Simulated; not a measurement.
# Al12N: geometry relaxation (part 2 of 2)

Continued. System: Al12N (slab, 13 atoms in the cell). Method: DFT PBE, scalar-relativistic, plane waves, PAW, no spin polarisation; cutoff 420 eV, 6×6×1 k-mesh, Gaussian smearing of 0.1 eV. The structure derives from an entry of the Crystallography Open Database. The input holds or restrains some coordinates.

Geometry of the input (Å; fractional positions):
```
5.7143  0.0000  0.0000
-2.8572  4.9487  0.0000
0.0000  0.0000  20.1016
Al 0.3333  0.1667  0.1990
Al 0.3333  0.6667  0.1990
Al 0.8333  0.1667  0.1990
Al 0.8333  0.6667  0.1990
Al 0.1667  0.3333  0.3135
Al 0.1667  0.8333  0.3135
Al 0.6667  0.3333  0.3135
Al 0.6667  0.8333  0.3135
Al 0.0000  0.0000  0.4279
Al -0.0000  0.5000  0.4279
Al 0.5000  0.0000  0.4279
Al 0.5000  0.5000  0.4279
N  0.1667  0.3333  0.4645
```

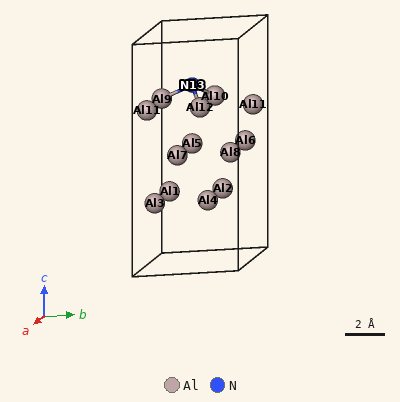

Fig. 1: The geometry at step 3 of the log (ball-and-stick view of the cell of the calculation, with the vacuum cut short, seen slightly off an axis; atoms are numbered from 1 in the order of the input).

```
WARN: The output density's exchange-correlation potential varies sharply where the density is thin. Do not read a vacuum level from v_tot or v_xc, or from such a field of the output density. On a cell that repeats whose density bears no net charge and no dipole along the vacuum's axis use v_es (v_loc + v_h of the components); under efield.dipole_correction with no amplitude use v_es + v_field, which holds any external_charges[].barrier, or the levels of the report's work_function block, which leave it out; under a non-zero efield.amplitude the vacuum is tilted and has no level; on a cell that repeats and bears such a dipole with no correction it is tilted too, and efield.dipole_correction with no amplitude gives each side of its ramp a level where efield: is served; in a cell that repeats whose density bears a net charge (total_charge, or a fill off its count) it is curved and has none; of a slab under crystal.periodic whose density bears no net charge use v_es, which has a level on each side, short of where the two are joined; of another it falls or rises all the way out and has none; of a slab beside external_charges read slab_vacuum_level instead, which it has where they leave it neutral. The grid or the basis barely resolves most such structure, and the values can differ between equally converged runs; as a rule a tighter scf.convergence.dr2_threshold does not remove it. Where the density itself ripples (under the LDA too) a higher basis.ecutwfc lessens it. The files hold the spikes' plane waves up to the density's cutoff. Files: v_tot_of_output_density and the like, and their columns of v_z.tsv (output.write_potential); v_xc_of_output_density and the like, and their columns of v_comp_z.tsv (output.write_potential_components). Measured: with its Gaussian average of σ = 0.25 Å subtracted twice, the exchange-correlation potential is over 0.1 eV at 9 of the grid points where the equally averaged density (valence and model cores) is under 1e-3 e/Å³, and 0.169 eV at the most among them, at an averaged density of 1.5e-8 e/Å³. See output.write_potential in the manual, Limitations
SCF converged after 4 iterations
Free energy (F): -6831.948259 eV
Harris-Foulkes:  -6831.948259 eV  (|F-HF|=2.89e-10)
Internal energy: -6831.927247 eV  (E = F + TS)
E sigma→0 (E₀):  -6831.937753 eV
Entropy (-TS):   -0.021012 eV (-1.616 meV/atom)
Fermi energy:    0.190819 eV
Dipole field:    D = -0.027057 V/Å  (p = -0.084997 e·Å, saw-weighted, corrected)
Work function:   Φ+ = 4.5469 eV   Φ− = 4.0030 eV
Levels:          The Fermi level and band energies are counted from a zero that moves with the ramp; work functions are not
--- Per-component energies (eV) ---
  E_band       = -185.101276
  E_kinetic    = 396.235902
  E_local      = -7534.794953  (includes V_loc(G=0)·N_el)
  E_nonlocal   = 171.011523
  E_hartree    = 3630.704560
  E_xc         = -531.247091
  E_vxc        = -416.079484  (∫ρ·V_xc dr)
  E_paw        = -5735.202714  (= ΣΔE_a)
  E_vpaw       = -62.898658  (= ΣTr[D̂ρ^β])
  E_aug_tail   = 0.000067  (compensation charges beyond the density's cutoff)
  E_efield     = 0.001150  (sawtooth field / dipole correction)
  E_vefield    = 0.017474  (∫n·V_field dr)
  E_ewald      = 2771.364310
  E_smearing   = -0.021012  (= −TS)
  E_closure    = 0.000000  (closes the sum)
  Σ components = -6831.948259   (vs F -6831.948259, Δ=0.00e0)
--- Forces (eV/Å), atoms counted from 1 ---
  atom   1  Al    -0.07398918     0.04271767    -0.18724914
  atom   2  Al    -0.00000000    -0.08543535    -0.18724914
  atom   3  Al     0.07398918     0.04271767    -0.18724914
  atom   4  Al    -0.00000000    -0.00000000    -0.28283237
  atom   5  Al    -0.00000000     0.00000000    -0.36102101
  atom   6  Al     0.00841786     0.00486005     0.20483331
  atom   7  Al     0.00000000    -0.00972011     0.20483331
  atom   8  Al    -0.00841786     0.00486005     0.20483331
  atom   9  Al     0.00000000    -0.72570322     0.30414457
  atom  10  Al    -0.62847742     0.36285161     0.30414457
  atom  11  Al    -0.00000000     0.00000000    -0.31534425
  atom  12  Al     0.62847742     0.36285161     0.30414457
  atom  13  N      0.00000000     0.00000000    -0.00598536
  max |Σ_I F_I| component: 3.21e-6 eV/Å
--- Band table (eV; the first three rows and the last of 7) ---
  k-point 0: bands = ["-14.7957", "-10.3194", "-8.3508", "-5.6777", "-5.3778", "-5.3778", "-4.6141", "-4.5903", "-4.5903", "-4.5183", "-4.0845", "-4.0845", "-3.6118", "-3.2065", "-3.2065", "-2.6577", "-2.1679", "-1.7286", "-1.7286", "-1.0608", "-0.2657", "-0.0466", "-0.0466", "1.2604", "1.2812", "1.2812", "2.0755", "2.7399", "2.7764", "2.7764", "3.6889", "4.1612", "4.1612", "4.2161"]
  k-point 1: bands = ["-14.7856", "-10.1639", "-8.2375", "-6.4612", "-5.7472", "-5.7301", "-5.2571", "-4.9593", "-4.7273", "-4.0893", "-3.8611", "-3.5602", "-3.3125", "-3.0494", "-2.7858", "-2.2514", "-1.8477", "-1.4884", "-1.3714", "-1.1967", "-0.0653", "0.0581", "0.3264", "1.3565", "1.4324", "1.4992", "1.6957", "2.7766", "2.8686", "3.4310", "3.7456", "3.9086", "4.2586", "4.3996"]
  k-point 2: bands = ["-14.7652", "-9.6997", "-8.0265", "-7.6467", "-6.2449", "-6.1503", "-5.8797", "-5.0752", "-5.0083", "-4.1877", "-3.9871", "-3.2087", "-2.9665", "-2.3711", "-2.1861", "-1.6157", "-1.4668", "-0.8481", "-0.7203", "-0.2345", "0.3510", "0.5185", "0.6674", "1.4855", "1.5456", "1.7641", "2.0290", "2.3333", "2.4350", "2.9019", "3.4398", "3.6462", "3.9225", "4.2168"]
  k-point 6: bands = ["-14.7499", "-8.5457", "-8.5393", "-8.2710", "-6.9965", "-6.9899", "-6.1513", "-4.7696", "-4.7559", "-3.3189", "-3.2648", "-3.2052", "-3.0548", "-2.4264", "-2.4227", "-2.0400", "-0.9799", "-0.9293", "-0.4769", "-0.2992", "0.2137", "0.8050", "1.9484", "2.1471", "2.5691", "2.6828", "2.7657", "2.8771", "3.0117", "3.1173", "3.1382", "3.4578", "3.5766", "3.9790"]
--- Relaxed structure (4 steps of the walk, 4 accepted, 0 SCFs on fresh bases) ---
  F+E_penalty+E_count = -6831.94825875 eV   max|allowed force component| = 5.985e-3 eV/Å
  atoms:
    - { symbol: Al, position: [0.3333333333333333, 0.16666666666666666, 0.1989887147] }
    - { symbol: Al, position: [0.3333333333333333, 0.6666666666666666, 0.1989887147] }
    - { symbol: Al, position: [0.8333333333333334, 0.16666666666666666, 0.1989887147] }
    - { symbol: Al, position: [0.8333333333333335, 0.6666666666666666, 0.1989887147] }
    - { symbol: Al, position: [0.16666666666666669, 0.33333333333333337, 0.3134533099] }
    - { symbol: Al, position: [0.16666666666666677, 0.8333333333333334, 0.3134533099] }
    - { symbol: Al, position: [0.6666666666666667, 0.3333333333333333, 0.3134533099] }
    - { symbol: Al, position: [0.6666666666666669, 0.8333333333333334, 0.3134533099] }
    - { symbol: Al, position: [-1.040149775948204e-18, -1.2810265668969288e-17, 0.4279074452] }
    - { symbol: Al, position: [0.0, 0.5, 0.4279074452] }
    - { symbol: Al, position: [0.4999999999999999, -1.2810265668969288e-17, 0.4279074452] }
    - { symbol: Al, position: [0.4999999999999999, 0.5, 0.4279074452] }
    - { symbol: N, position: [0.16666666666666669, 0.33333333333333337, 0.4691334239658245] }
```

Trajectory as extended XYZ (Å, eV, eV/Å), 4 frames, from step=1 to step=4
```
13
Lattice="5.7143 0.0000 0.0000 -2.8572 4.9487 0.0000 0.0000 0.0000 20.1016" Properties=species:S:1:pos:R:3:forces:R:3 step=1 energy=-6831.90790
Al    1.4286    0.8248    4.0000   -0.0694   0.0401  -0.1930
Al    0.0000    3.2992    4.0000    0.0000  -0.0801  -0.1930
Al    4.2857    0.8248    4.0000    0.0694   0.0401  -0.1930
Al    2.8572    3.2992    4.0000    0.0000   0.0000  -0.2826
Al    0.0000    1.6496    6.3009    0.0000   0.0000  -0.3947
Al   -1.4286    4.1239    6.3009   -0.0099  -0.0057   0.2134
Al    2.8572    1.6496    6.3009    0.0000   0.0114   0.2134
Al    1.4286    4.1239    6.3009    0.0099  -0.0057   0.2134
Al    0.0000    0.0000    8.6016    0.0000  -1.2990   0.0227
Al   -1.4286    2.4744    8.6016   -1.1249   0.6495   0.0227
Al    2.8572    0.0000    8.6016    0.0000   0.0000  -0.3212
Al    1.4286    2.4744    8.6016    1.1249   0.6495   0.0227
N     0.0000    1.6496    9.3376    0.0000   0.0000   0.8691
13
Lattice="5.7143 0.0000 0.0000 -2.8572 4.9487 0.0000 0.0000 0.0000 20.1016" Properties=species:S:1:pos:R:3:forces:R:3 step=2 energy=-6831.93198
Al    1.4286    0.8248    4.0000   -0.0712   0.0411  -0.1911
Al    0.0000    3.2992    4.0000    0.0000  -0.0822  -0.1911
Al    4.2857    0.8248    4.0000    0.0712   0.0411  -0.1911
Al    2.8572    3.2992    4.0000    0.0000   0.0000  -0.2830
Al    0.0000    1.6496    6.3009    0.0000   0.0000  -0.3829
Al   -1.4286    4.1239    6.3009   -0.0030  -0.0017   0.2109
Al    2.8572    1.6496    6.3009    0.0000   0.0035   0.2109
Al    1.4286    4.1239    6.3009    0.0030  -0.0017   0.2109
Al    0.0000    0.0000    8.6016    0.0000  -1.0787   0.1236
Al   -1.4286    2.4744    8.6016   -0.9342   0.5394   0.1236
Al    2.8572    0.0000    8.6016    0.0000   0.0000  -0.3201
Al    1.4286    2.4744    8.6016    0.9342   0.5394   0.1236
N     0.0000    1.6496    9.3714    0.0000   0.0000   0.5555
13
Lattice="5.7143 0.0000 0.0000 -2.8572 4.9487 0.0000 0.0000 0.0000 20.1016" Properties=species:S:1:pos:R:3:forces:R:3 step=3 energy=-6831.94825
Al    1.4286    0.8248    4.0000   -0.0739   0.0426  -0.1876
Al    0.0000    3.2992    4.0000    0.0000  -0.0853  -0.1876
Al    4.2857    0.8248    4.0000    0.0739   0.0426  -0.1876
Al    2.8572    3.2992    4.0000    0.0000   0.0000  -0.2833
Al    0.0000    1.6496    6.3009    0.0000   0.0000  -0.3600
Al   -1.4286    4.1239    6.3009    0.0087   0.0050   0.2057
Al    2.8572    1.6496    6.3009    0.0000  -0.0100   0.2057
Al    1.4286    4.1239    6.3009   -0.0087   0.0050   0.2057
Al    0.0000    0.0000    8.6016    0.0000  -0.7252   0.3038
Al   -1.4286    2.4744    8.6016   -0.6281   0.3626   0.3038
Al    2.8572    0.0000    8.6016    0.0000   0.0000  -0.3158
Al    1.4286    2.4744    8.6016    0.6281   0.3626   0.3038
N     0.0000    1.6496    9.4304    0.0000   0.0000  -0.0075
13
Lattice="5.7143 0.0000 0.0000 -2.8572 4.9487 0.0000 0.0000 0.0000 20.1016" Properties=species:S:1:pos:R:3:forces:R:3 step=4 energy=-6831.94826
Al    1.4286    0.8248    4.0000   -0.0740   0.0427  -0.1872
Al    0.0000    3.2992    4.0000    0.0000  -0.0854  -0.1872
Al    4.2857    0.8248    4.0000    0.0740   0.0427  -0.1872
Al    2.8572    3.2992    4.0000    0.0000   0.0000  -0.2828
Al    0.0000    1.6496    6.3009    0.0000   0.0000  -0.3610
Al   -1.4286    4.1239    6.3009    0.0084   0.0049   0.2048
Al    2.8572    1.6496    6.3009    0.0000  -0.0097   0.2048
Al    1.4286    4.1239    6.3009   -0.0084   0.0049   0.2048
Al    0.0000    0.0000    8.6016    0.0000  -0.7257   0.3041
Al   -1.4286    2.4744    8.6016   -0.6285   0.3629   0.3041
Al    2.8572    0.0000    8.6016    0.0000   0.0000  -0.3153
Al    1.4286    2.4744    8.6016    0.6285   0.3629   0.3041
N     0.0000    1.6496    9.4304    0.0000   0.0000  -0.0060
```

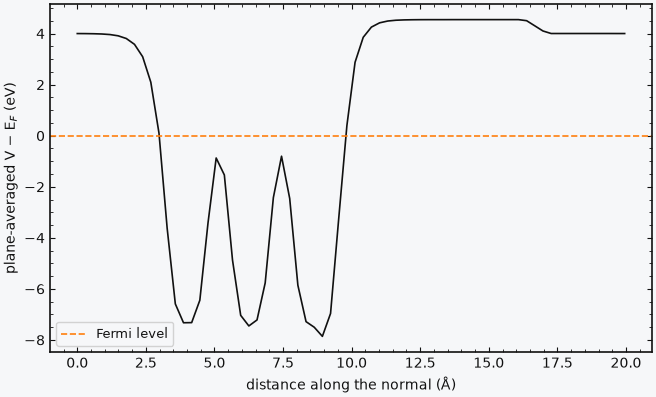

Fig. 2: Plane average of the electrostatic potential energy of an electron across the cell, from the Fermi level. The vacuum level lies 4.55 eV above the Fermi level on the upper side and 4.00 eV on the lower.

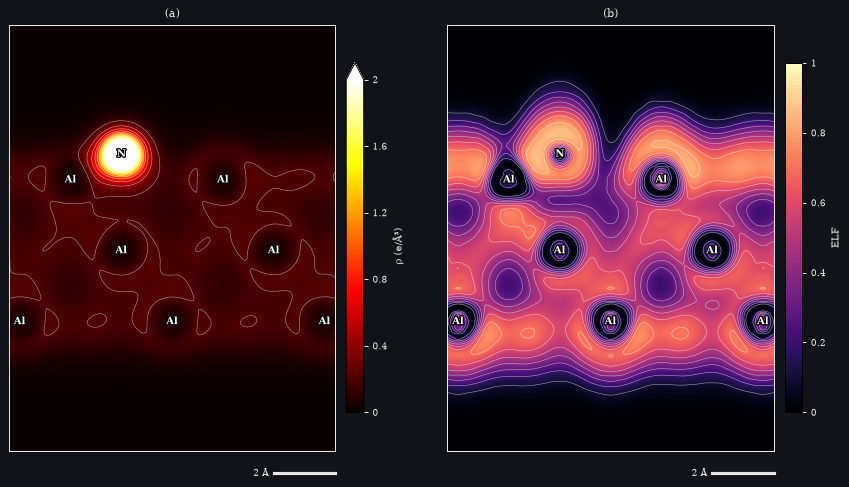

Fig. 3: (a) valence electron density; (b) ELF on the (110) plane of the calculation cell, a cut from vacuum to vacuum. Al–N (1.85 Å): the density is about 0.72 e/Å³ at the midpoint; the ELF is about 0.85 at the midpoint. The density dies away to nearly zero in the vacuum. The plotted fields are those of the smooth pseudo-waves, so they aren't physical inside the PAW spheres.

Results in brief

- outcome: converged under the restraints of the input
- electrons treated: 41
- free energy: −6831.9483 eV
- work function, top face: 4.55 eV
- work function, bottom face: 4.00 eV
- Fermi energy: 0.191 eV
- gap on the k-point mesh: none (metallic)
- final volume: 568.45 Å³
- work function (upper face): 4.55 eV
- largest force (length of the vector) at the end, held atoms and coordinates included: 0.787 eV/Å
- hardware: 4 threads of Arm Neoverse V1, 24 GiB of memory available, shared host
- wall time: 16 s (CPU time 60 s)
- peak memory: 0.82 GiB

Remarks

The program warns: the exchange-correlation potential is rough where the density is thin. The cell holds an odd number of electrons but the run has no spin polarisation.
